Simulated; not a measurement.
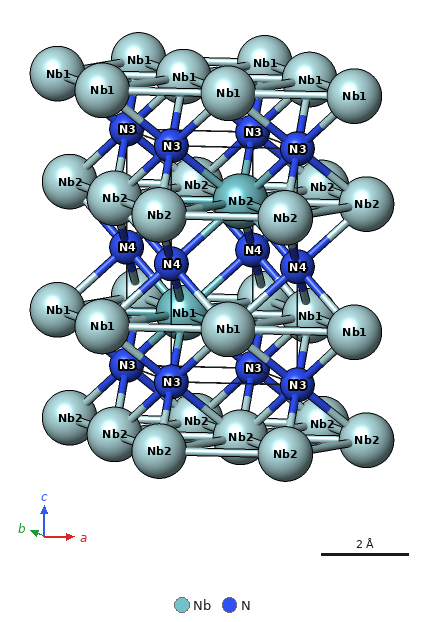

Figure 1. The structure (ball-and-stick view of the cell of the calculation, seen slightly off an axis; neighbours outside the cell are drawn fainter; atoms are numbered from 1 in the order of the input). An atom can appear more than once, as a periodic image. Near neighbours in the periodic cell (some may lie outside the picture): Nb has 6 N at 2.20 Å and 6 Nb at 2.97 Å; N has 6 Nb at 2.20 Å.

NbN: single-point calculation (part 1 of 2)

- system: NbN (P6₃/mmc, 4 atoms in the cell)
- method: DFT PBE+U+J, scalar-relativistic, plane waves, PAW, U = 6 eV, J = 0.9 eV on Nb atom 1 d; U = 6 eV, J = 0.9 eV on Nb atom 2 d, spin-polarised

The structure derives from an entry of the Crystallography Open Database. It belongs to a series of runs on one base structure; here: random orbitals: random, high filling. Figures and captions count atoms from 1; the log counts them from 0 in places.

## The input
```yaml
crystal:
  lattice:
    - [2.9670017, 0.0, 0.0]
    - [-1.48350085, 2.56949885, 0.0]
    - [0.0, 0.0, 5.53800106]
  atoms:
    - { symbol: Nb, position: [0.3333333333, 0.6666666667, 0.25], spin: 2.0 }
    - { symbol: Nb, position: [0.6666666667, 0.3333333333, 0.75], spin: 2.0 }
    - { symbol: "N", position: [0.0, 0.0, 0.0] }
    - { symbol: "N", position: [0.0, 0.0, 0.5] }
basis:
  ecutwfc: 420
  ecutrho_ratio: 4
kpoints:
  mp_grid: { grid: [7, 7, 4] }
hamiltonian:
  xc: pbe
  hubbard:
    sites:
      - { site: 0, l: d, u: 6.0, j: 0.9, starting_ns: [{ spin: up, occupation_matrix: s0up }, { spin: down, occupation_matrix: s0down }] }
      - { site: 1, l: d, u: 6.0, j: 0.9, starting_ns: [{ spin: up, occupation_matrix: s1up }, { spin: down, occupation_matrix: s1down }] }
    occupation_matrices:
      s0up:
        matrix:
          - [0.96673, -0.03865, -0.02294, 0.03272, 0.00041]
          - [-0.03865, 0.06822, 0.12466, 0.14151, -0.08012]
          - [-0.02294, 0.12466, 0.34878, 0.37817, -0.21252]
          - [0.03272, 0.14151, 0.37817, 0.45867, -0.24535]
          - [0.00041, -0.08012, -0.21252, -0.24535, 0.15759]
      s0down:
        matrix:
          - [0.02, 0.0, 0.0, 0.0, 0.0]
          - [0.0, 0.02, 0.0, 0.0, 0.0]
          - [0.0, 0.0, 0.02, 0.0, 0.0]
          - [0.0, 0.0, 0.0, 0.02, 0.0]
          - [0.0, 0.0, 0.0, 0.0, 0.02]
      s1up:
        matrix:
          - [0.53052, -0.36273, -0.06313, 0.22694, -0.19314]
          - [-0.36273, 0.30839, 0.19693, -0.11803, 0.08071]
          - [-0.06313, 0.19693, 0.78206, 0.18628, -0.25643]
          - [0.22694, -0.11803, 0.18628, 0.18179, -0.16551]
          - [-0.19314, 0.08071, -0.25643, -0.16551, 0.19724]
      s1down:
        matrix:
          - [0.02, 0.0, 0.0, 0.0, 0.0]
          - [0.0, 0.02, 0.0, 0.0, 0.0]
          - [0.0, 0.0, 0.02, 0.0, 0.0]
          - [0.0, 0.0, 0.0, 0.02, 0.0]
          - [0.0, 0.0, 0.0, 0.0, 0.02]
    ns_hold: { iters: 12 }
scf:
  occupations: { method: gaussian, width: 0.05 }
  lower_state_search: "off"
  max_iter: 150
output:
  forces: true
  stress: true
  eigenvalues: true
  populations: true
  hubbard: { sites: [{ site: 0, l: d }, { site: 1, l: d }] }
  write_density: true
  write_potential: true
  elf: true
  volumetric_format: npy
magnetization:
  spin_polarized: true
```

Run on 2 threads of Arm Neoverse N1, 60 GiB of memory available, shared host.

Launch command:
```bash
dft run input.yaml --threads 2 --pin off --max-ram 3072MiB --backend cpu --events-out ev --progress --plain --runs-dir out
```

## The program's output
```
Warning: crystal.symmetry: narrowed to the stabiliser of the occupation matrices — unitary ops 24 → 1; lowered by the specified shells (site 0, l: d), (site 1, l: d); largest admitted image defect 4.4e-16, smallest excluded 4.4e-1 — at a splitting's scale: the group the occupation matrices' own texture admits
Nb: projections on atomic orbitals take those of the free atom [Ar 3d10] 4s2 4p6 4d4 5s1, of charge +0.00 (hamiltonian.pseudopotentials.projection_atoms); the dataset's partial waves leave at most 4.9e-6 of an orbital's norm unspanned inside its sphere
N: projections on atomic orbitals take those of the free atom [He] 2s2 2p3, of charge +0.00 (hamiltonian.pseudopotentials.projection_atoms); the dataset's partial waves leave at most 9.3e-9 of an orbital's norm unspanned inside its sphere
Engine: dft, aarch64-unknown-linux-gnu
Pseudopotentials: kind: paw
Pseudopotential: Nb, paw, valence charge 13, recommended cutoff 420 eV (normal), Nb.paw
Pseudopotential: N, paw, valence charge 5, recommended cutoff 420 eV (normal), N.paw
Functional definition: PBE
  parameter kappa = 0.804
  parameter beta = 0.06672455060314922
  exchange = pbe_x(kappa = kappa, mu = beta*pi^2/3)
  correlation = pbe_c(beta = beta)
Crystal: 4 atoms, lattice volume = 42.220 Å³
Basis set: ecut = 420 eV, 823 PW (Γ), exchange–correlation on 40×40×80 points (8 copies of the dense FFT grid, shifted against one another)
Bands: 24, of which v1, the nominal top of the filled ones, is band 18 counted from 1 (17 counted from 0)
Symmetry: 1 space group operations
k-points: 99 of 196 (time reversal used)
Non-local potential: Nb, projectors of the file, l = 0: 3, l = 1: 2, l = 2: 2, l = 3: 1
Non-local potential: N, projectors of the file, l = 0: 2, l = 1: 2, l = 2: 1
PAW form: soft (Blöchl's): semilocal exchange-correlation on the pseudo side does not see the compensation charge
PAW one-centre angular grid: Nb, 590 points (default); XC on 64 Gauss nodes
PAW one-centre angular grid: N, 110 points (default); XC on 64 Gauss nodes
Initial density: superposition of atomic densities (chi_scale 0.1, normalization cell, long waves kept (reshape's long-wave potential 0.00 eV rms))
Starting moments: Σ|m| = 4 μB on 2 of 4 sites
Initial wavefunctions: pseudopotential atomic-orbital guess
Functional: x = pbe(κ = 0.804, μ = 0.2195149727645171), c = pbe(β = 0.06672455060314922)
SCF iter   1: F=—  HF=-9862.317326 eV  |F-HF|=—  |Δ(HF+E_count)|=         —  Δρ=1.08e-1 (↑1.08e-1 ↓8.03e-2)  dr2=1.04e1  dr2_m=1.57e0  M=2.081 μB ∫|m|=2.338 μB  β_m=0.30  ethr=3.10e-3  ⟨swp⟩=5.8  Hψ=20682  notcnv=0
preconditioner: auto → Kerker (q_TF=auto, 2.657 Å⁻¹)  [metal: Δε(μ)=0.002 eV  Ē_g=11.560 eV  σ=0.050 eV  W_gap=0.03  n_scr=10 (ndim 8)  ℏωp=25.6 eV  f_vac=0.000  D(μ)=1.93/eV (n_scr^D=22)]
spin=Collinear: Kerker preconditioning applied to the charge; magnetization (m = ρ↑ − ρ↓) channel mixes plain (no charge-response kernel on spin).
SCF iter   2: F=—  HF=-9860.752904 eV  |F-HF|=—  |Δ(HF+E_count)|=    1.56e0  Δρ=6.79e-2 (↑6.79e-2 ↓5.07e-2)  dr2=3.00e0  dr2_m=8.09e-1  M=1.971 μB ∫|m|=2.342 μB  β_m=0.30  ethr=3.10e-3  ⟨swp⟩=2.0  Hψ=9193  notcnv=0  defer=272
SCF iter   3: F=—  HF=-9860.258250 eV  |F-HF|=—  |Δ(HF+E_count)|=   4.95e-1  Δρ=3.95e-2 (↑3.95e-2 ↓3.46e-2)  dr2=2.62e-1  dr2_m=3.99e-1  M=1.927 μB ∫|m|=2.402 μB  β_m=0.30  ethr=3.10e-3  ⟨swp⟩=2.4  Hψ=8586  notcnv=0  defer=272
SCF iter   4: F=—  HF=-9860.323348 eV  |F-HF|=—  |Δ(HF+E_count)|=   6.51e-2  Δρ=2.36e-2 (↑2.36e-2 ↓2.34e-2)  dr2=3.26e-2  dr2_m=2.05e-1  M=1.927 μB ∫|m|=2.407 μB  β_m=0.30  ethr=7.27e-4  ⟨swp⟩=2.9  Hψ=9310  notcnv=0  defer=280
SCF iter   5: F=—  HF=-9860.376324 eV  |F-HF|=—  |Δ(HF+E_count)|=   5.30e-2  Δρ=1.75e-2 (↑1.58e-2 ↓1.75e-2)  dr2=2.76e-3  dr2_m=1.06e-1  M=1.920 μB ∫|m|=2.416 μB  β_m=0.30  ethr=9.05e-5  ⟨swp⟩=2.5  Hψ=7947  notcnv=0  defer=280
SCF iter   6: F=—  HF=-9860.407231 eV  |F-HF|=—  |Δ(HF+E_count)|=   3.09e-2  Δρ=1.23e-2 (↑1.19e-2 ↓1.23e-2)  dr2=1.00e-3  dr2_m=5.68e-2  M=1.914 μB ∫|m|=2.416 μB  β_m=0.30  ethr=7.65e-6  ⟨swp⟩=2.0  Hψ=8494  notcnv=0  defer=280
Mixer restart at iter 6: flushing history
spin-set hold released at iteration 6 (site moments contracting): the magnetisation degrees of freedom join the quasi-Newton model from the next iteration; the mixer history was flushed
SCF iter   7: F=—  HF=-9860.424173 eV  |F-HF|=—  |Δ(HF+E_count)|=   1.69e-2  Δρ=9.01e-3 (↑8.69e-3 ↓9.01e-3)  dr2=9.20e-4  dr2_m=3.02e-2  M=1.910 μB ∫|m|=2.417 μB  β_m=0.65  ethr=2.79e-6  ⟨swp⟩=2.0  Hψ=8028  notcnv=0  defer=280
SCF iter   8: F=—  HF=-9860.445232 eV  |F-HF|=—  |Δ(HF+E_count)|=   2.11e-2  Δρ=6.52e-4 (↑5.30e-4 ↓6.52e-4)  dr2=3.46e-4  dr2_m=1.06e-4  M=1.892 μB ∫|m|=2.419 μB  β_m=0.82  ethr=2.56e-6  ⟨swp⟩=3.0  Hψ=10135  notcnv=0  defer=280
SCF iter   9: F=—  HF=-9860.445370 eV  |F-HF|=—  |Δ(HF+E_count)|=   1.37e-4  Δρ=2.56e-4 (↑1.77e-4 ↓2.56e-4)  dr2=8.18e-5  dr2_m=1.05e-5  M=1.892 μB ∫|m|=2.420 μB  β_m=0.91  ethr=9.62e-7  ⟨swp⟩=2.0  Hψ=6181  notcnv=0  defer=280
SCF iter  10: F=—  HF=-9860.445376 eV  |F-HF|=—  |Δ(HF+E_count)|=   6.34e-6  Δρ=9.85e-5 (↑9.85e-5 ↓8.04e-5)  dr2=1.51e-5  dr2_m=2.48e-7  M=1.893 μB ∫|m|=2.420 μB  β_m=0.81  ethr=2.27e-7  ⟨swp⟩=2.0  Hψ=6530  notcnv=0  defer=280
SCF iter  11: F=—  HF=-9860.445373 eV  |F-HF|=—  |Δ(HF+E_count)|=   2.98e-6  Δρ=3.01e-5 (↑2.91e-5 ↓3.01e-5)  dr2=8.79e-7  dr2_m=2.04e-7  M=1.893 μB ∫|m|=2.420 μB  β_m=0.90  ethr=4.19e-8  ⟨swp⟩=2.0  Hψ=6317  notcnv=0  defer=280
SCF iter  12: F=—  HF=-9860.445373 eV  |F-HF|=—  |Δ(HF+E_count)|=   2.59e-7  Δρ=1.13e-5 (↑3.71e-6 ↓1.13e-5)  dr2=1.73e-7  dr2_m=1.54e-8  M=1.893 μB ∫|m|=2.420 μB  β_m=0.93  ethr=2.44e-9  ⟨swp⟩=2.5  Hψ=7453  notcnv=0  defer=280
SCF iter  13: F=—  HF=-9860.445373 eV  |F-HF|=—  |Δ(HF+E_count)|=   1.27e-8  Δρ=2.30e-6 (↑2.28e-6 ↓2.30e-6)  dr2=8.85e-9  dr2_m=9.09e-10  M=1.893 μB ∫|m|=2.420 μB  β_m=0.93  ethr=2.78e-10  ⟨swp⟩=13.9  Hψ=28714  notcnv=0
Mixer restart at iter 13: flushing history
SCF iter  14: F=—  HF=-9860.446216 eV  |F-HF|=—  |Δ(HF+E_count)|=         —  Δρ=1.32e-5 (↑1.32e-5 ↓1.25e-5)  dr2=2.53e-7  dr2_m=1.35e-8  M=1.893 μB ∫|m|=2.420 μB  β_m=0.93  ethr=2.46e-11  ⟨swp⟩=3.0  Hψ=9041  notcnv=0
SCF iter  15: F=—  HF=-9864.072196 eV  |F-HF|=—  |Δ(HF+E_count)|=    3.63e0  Δρ=2.23e-2 (↑2.23e-2 ↓2.06e-2)  dr2=3.94e-1  dr2_m=8.85e-2  M=1.182 μB ∫|m|=1.744 μB  β_m=0.02  ethr=2.46e-11  ⟨swp⟩=7.9  Hψ=25886  notcnv=0  defer=35
SCF iter  16: F=—  HF=-9864.086300 eV  |F-HF|=—  |Δ(HF+E_count)|=   1.41e-2  Δρ=2.21e-2 (↑2.21e-2 ↓2.03e-2)  dr2=3.71e-1  dr2_m=8.92e-2  M=1.162 μB ∫|m|=1.725 μB  β_m=0.02  ethr=2.46e-11  ⟨swp⟩=4.9  Hψ=16178  notcnv=0  defer=253
SCF iter  17: F=—  HF=-9864.105209 eV  |F-HF|=—  |Δ(HF+E_count)|=   1.89e-2  Δρ=2.17e-2 (↑2.17e-2 ↓1.97e-2)  dr2=3.34e-1  dr2_m=8.81e-2  M=1.112 μB ∫|m|=1.680 μB  β_m=0.04  ethr=2.46e-11  ⟨swp⟩=5.9  Hψ=17996  notcnv=0  defer=253
SCF iter  18: F=—  HF=-9864.115290 eV  |F-HF|=—  |Δ(HF+E_count)|=   1.01e-2  Δρ=2.02e-2 (↑2.02e-2 ↓1.67e-2)  dr2=1.86e-1  dr2_m=8.52e-2  M=1.056 μB ∫|m|=1.624 μB  β_m=0.08  ethr=2.46e-11  ⟨swp⟩=6.7  Hψ=20270  notcnv=0  defer=253
SCF iter  19: F=—  HF=-9864.176586 eV  |F-HF|=—  |Δ(HF+E_count)|=   6.13e-2  Δρ=1.90e-2 (↑1.90e-2 ↓1.39e-2)  dr2=9.15e-2  dr2_m=7.81e-2  M=0.992 μB ∫|m|=1.551 μB  β_m=0.17  ethr=2.46e-11  ⟨swp⟩=6.8  Hψ=20868  notcnv=0  defer=256
SCF iter  20: F=—  HF=-9864.305819 eV  |F-HF|=—  |Δ(HF+E_count)|=   1.29e-1  Δρ=1.89e-2 (↑1.89e-2 ↓1.25e-2)  dr2=6.63e-2  dr2_m=7.38e-2  M=0.949 μB ∫|m|=1.472 μB  β_m=0.38  ethr=2.46e-11  ⟨swp⟩=6.5  Hψ=20987  notcnv=0  defer=270
SCF iter  21: F=—  HF=-9864.546365 eV  |F-HF|=—  |Δ(HF+E_count)|=   2.41e-1  Δρ=1.74e-2 (↑1.74e-2 ↓1.16e-2)  dr2=5.47e-2  dr2_m=6.49e-2  M=0.922 μB ∫|m|=1.348 μB  β_m=0.98  ethr=2.46e-11  ⟨swp⟩=6.6  Hψ=22535  notcnv=0  defer=278
SCF iter  22: F=—  HF=-9864.886213 eV  |F-HF|=—  |Δ(HF+E_count)|=   3.40e-1  Δρ=1.18e-2 (↑1.18e-2 ↓1.15e-2)  dr2=3.72e-2  dr2_m=4.48e-2  M=0.562 μB ∫|m|=0.876 μB  β_m=0.99  ethr=2.46e-11  ⟨swp⟩=7.1  Hψ=25596  notcnv=0  defer=260
SCF iter  23: F=—  HF=-9865.114141 eV  |F-HF|=—  |Δ(HF+E_count)|=   2.28e-1  Δρ=1.03e-2 (↑1.03e-2 ↓9.01e-3)  dr2=2.65e-2  dr2_m=3.09e-2  M=0.259 μB ∫|m|=0.577 μB  β_m=0.51  ethr=2.46e-11  ⟨swp⟩=6.6  Hψ=22514  notcnv=0  defer=270
SCF iter  24: F=—  HF=-9865.277098 eV  |F-HF|=—  |Δ(HF+E_count)|=   1.63e-1  Δρ=4.41e-3 (↑4.20e-3 ↓4.41e-3)  dr2=7.05e-3  dr2_m=5.97e-3  M=0.066 μB ∫|m|=0.357 μB  β_m=0.92  ethr=2.46e-11  ⟨swp⟩=6.5  Hψ=22571  notcnv=0  defer=303
SCF iter  25: F=—  HF=-9865.315228 eV  |F-HF|=—  |Δ(HF+E_count)|=   3.81e-2  Δρ=2.51e-3 (↑2.25e-3 ↓2.51e-3)  dr2=1.26e-3  dr2_m=1.85e-3  M=-0.045 μB ∫|m|=0.216 μB  β_m=0.96  ethr=2.46e-11  ⟨swp⟩=6.4  Hψ=22240  notcnv=0  defer=314
SCF iter  26: F=—  HF=-9865.320914 eV  |F-HF|=—  |Δ(HF+E_count)|=   5.69e-3  Δρ=1.34e-3 (↑1.34e-3 ↓1.22e-3)  dr2=1.98e-4  dr2_m=5.77e-4  M=-0.022 μB ∫|m|=0.190 μB  β_m=0.98  ethr=2.46e-11  ⟨swp⟩=5.8  Hψ=19783  notcnv=0  defer=305
SCF iter  27: F=—  HF=-9865.326781 eV  |F-HF|=—  |Δ(HF+E_count)|=   5.87e-3  Δρ=7.44e-4 (↑7.44e-4 ↓6.84e-4)  dr2=7.73e-5  dr2_m=1.77e-4  M=-0.035 μB ∫|m|=0.150 μB  β_m=0.99  ethr=2.46e-11  ⟨swp⟩=6.1  Hψ=19396  notcnv=0  defer=305
SCF iter  28: F=—  HF=-9865.327721 eV  |F-HF|=—  |Δ(HF+E_count)|=   9.40e-4  Δρ=2.87e-4 (↑2.72e-4 ↓2.87e-4)  dr2=1.44e-5  dr2_m=2.58e-5  M=-0.031 μB ∫|m|=0.134 μB  β_m=1.00  ethr=2.46e-11  ⟨swp⟩=5.5  Hψ=16675  notcnv=0  defer=306
SCF iter  29: F=—  HF=-9865.328109 eV  |F-HF|=—  |Δ(HF+E_count)|=   3.87e-4  Δρ=2.12e-4 (↑2.12e-4 ↓1.99e-4)  dr2=3.09e-5  dr2_m=9.48e-6  M=-0.031 μB ∫|m|=0.122 μB  β_m=1.00  ethr=2.46e-11  ⟨swp⟩=5.1  Hψ=15072  notcnv=0  defer=308
SCF iter  30: F=—  HF=-9865.328230 eV  |F-HF|=—  |Δ(HF+E_count)|=   1.21e-4  Δρ=1.41e-4 (↑1.38e-4 ↓1.41e-4)  dr2=9.22e-6  dr2_m=5.28e-6  M=-0.031 μB ∫|m|=0.114 μB  β_m=1.00  ethr=2.46e-11  ⟨swp⟩=4.9  Hψ=14092  notcnv=0  defer=308
SCF iter  31: F=—  HF=-9865.328334 eV  |F-HF|=—  |Δ(HF+E_count)|=   1.04e-4  Δρ=9.29e-5 (↑9.29e-5 ↓9.13e-5)  dr2=3.16e-6  dr2_m=2.83e-6  M=-0.030 μB ∫|m|=0.106 μB  β_m=1.00  ethr=2.46e-11  ⟨swp⟩=4.8  Hψ=13884  notcnv=0  defer=308
SCF iter  32: F=—  HF=-9865.328399 eV  |F-HF|=—  |Δ(HF+E_count)|=   6.47e-5  Δρ=7.67e-5 (↑7.55e-5 ↓7.67e-5)  dr2=6.31e-7  dr2_m=2.05e-6  M=-0.030 μB ∫|m|=0.101 μB  β_m=1.00  ethr=2.46e-11  ⟨swp⟩=4.2  Hψ=13250  notcnv=0  defer=308
SCF iter  33: F=—  HF=-9865.328463 eV  |F-HF|=—  |Δ(HF+E_count)|=   6.47e-5  Δρ=5.94e-5 (↑5.21e-5 ↓5.94e-5)  dr2=5.71e-7  dr2_m=9.32e-7  M=-0.029 μB ∫|m|=0.095 μB  β_m=1.00  ethr=2.46e-11  ⟨swp⟩=4.8  Hψ=13849  notcnv=0  defer=308
SCF iter  34: F=—  HF=-9865.328478 eV  |F-HF|=—  |Δ(HF+E_count)|=   1.49e-5  Δρ=5.28e-5 (↑4.44e-5 ↓5.28e-5)  dr2=4.57e-7  dr2_m=7.56e-7  M=-0.029 μB ∫|m|=0.094 μB  β_m=0.54  ethr=2.46e-11  ⟨swp⟩=3.9  Hψ=12095  notcnv=0  defer=308
SCF iter  35: F=—  HF=-9865.328503 eV  |F-HF|=—  |Δ(HF+E_count)|=   2.50e-5  Δρ=4.55e-5 (↑3.81e-5 ↓4.55e-5)  dr2=1.02e-7  dr2_m=6.20e-7  M=-0.029 μB ∫|m|=0.093 μB  β_m=0.24  ethr=2.46e-11  ⟨swp⟩=4.0  Hψ=13015  notcnv=0  defer=308
SCF iter  36: F=—  HF=-9865.328522 eV  |F-HF|=—  |Δ(HF+E_count)|=   1.90e-5  Δρ=3.69e-5 (↑3.53e-5 ↓3.69e-5)  dr2=6.39e-8  dr2_m=4.88e-7  M=-0.028 μB ∫|m|=0.093 μB  β_m=0.58  ethr=2.46e-11  ⟨swp⟩=14.0  Hψ=35293  notcnv=0
SCF iter  37: F=—  HF=-9865.328558 eV  |F-HF|=—  |Δ(HF+E_count)|=   3.58e-5  Δρ=3.24e-5 (↑3.24e-5 ↓2.62e-5)  dr2=8.15e-8  dr2_m=2.94e-7  M=-0.027 μB ∫|m|=0.093 μB  β_m=0.88  ethr=2.46e-11  ⟨swp⟩=11.6  Hψ=38308  notcnv=0
SCF iter  38: F=—  HF=-9865.328590 eV  |F-HF|=—  |Δ(HF+E_count)|=   3.14e-5  Δρ=3.43e-5 (↑3.43e-5 ↓2.54e-5)  dr2=1.70e-7  dr2_m=2.72e-7  M=-0.025 μB ∫|m|=0.094 μB  β_m=1.00  ethr=2.46e-11  ⟨swp⟩=11.8  Hψ=40303  notcnv=0
SCF iter  39: F=—  HF=-9865.328598 eV  |F-HF|=—  |Δ(HF+E_count)|=   8.45e-6  Δρ=3.78e-5 (↑3.78e-5 ↓3.18e-5)  dr2=2.08e-7  dr2_m=3.56e-7  M=-0.023 μB ∫|m|=0.095 μB  β_m=1.00  ethr=2.46e-11  ⟨swp⟩=4.0  Hψ=13112  notcnv=0
SCF iter  40: F=—  HF=-9865.328606 eV  |F-HF|=—  |Δ(HF+E_count)|=   8.02e-6  Δρ=4.30e-5 (↑4.30e-5 ↓4.21e-5)  dr2=2.80e-7  dr2_m=5.23e-7  M=-0.021 μB ∫|m|=0.094 μB  β_m=1.00  ethr=2.46e-11  ⟨swp⟩=4.0  Hψ=12950  notcnv=0
SCF iter  41: F=—  HF=-9865.328609 eV  |F-HF|=—  |Δ(HF+E_count)|=   2.46e-6  Δρ=3.95e-5 (↑3.95e-5 ↓3.70e-5)  dr2=2.07e-7  dr2_m=4.26e-7  M=-0.021 μB ∫|m|=0.094 μB  β_m=1.00  ethr=2.46e-11  ⟨swp⟩=3.1  Hψ=9653  notcnv=0
SCF iter  42: F=—  HF=-9865.328607 eV  |F-HF|=—  |Δ(HF+E_count)|=   1.10e-6  Δρ=3.08e-5 (↑3.08e-5 ↓2.89e-5)  dr2=1.12e-7  dr2_m=2.84e-7  M=-0.021 μB ∫|m|=0.094 μB  β_m=1.00  ethr=2.46e-11  ⟨swp⟩=3.8  Hψ=11986  notcnv=0
```

Run time: the run behind this (4 atoms in its input) took 5.2 min of wall time on 2 threads of Arm Neoverse N1. The machine was shared, so the time is rough. The program was a development build.
